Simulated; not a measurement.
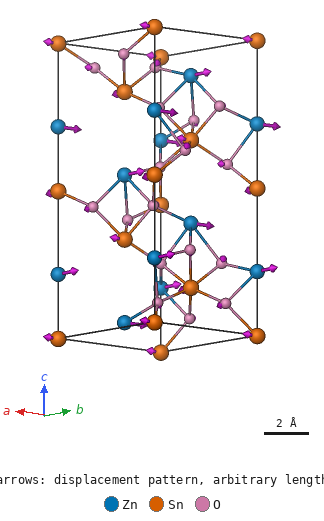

Phonons of a crystal of ZnSnO$_{3}$, space group R3c (No. 161), at the zone centre. The optical levels lie at 99, 119, 142 (×2), 180 (×2), 205 (×2), 217, 240 (×2), 254, 276 (×2), 372, 383 (×2), 438, 447 (×2), 485 (×2), 500, 539, 599 (×2), 642 cm⁻¹. One mode is drawn. The purple arrows give the relative displacements of the atoms. A ball-and-stick model of the conventional cell (3 times the calculation's cell), seen from a free direction. Lengths and directions refer to the drawn axes.

These are results of DFT PBE, scalar-relativistic, plane waves, PAW, not measurements. (plane-wave cutoff 420 eV; k-point mesh 6 × 6 × 6; occupations gaussian; smearing width 0.05 eV; no spin polarisation)

Frequencies are those without the non-analytic (LO–TO) term.

To which level does it belong?

The level at 180 cm⁻¹. This is the E mode (doubly degenerate; one member of the set is drawn), optical level 4 of 18, counted from below, infrared- and Raman-active by symmetry. The kinetic energy is shared as Zn 59 %, Sn 35 %, O 6 %.

Timing: the PBE phonon run behind this took 11 min of wall time on 2 threads of Arm Neoverse N1, with a peak memory of 0.86 GiB. The command was `dft run input.yaml --threads 2 --pin off --max-ram 5120MiB --backend cpu --events-out ev --progress --plain --runs-dir out`. The host was shared, and the program was a development build.
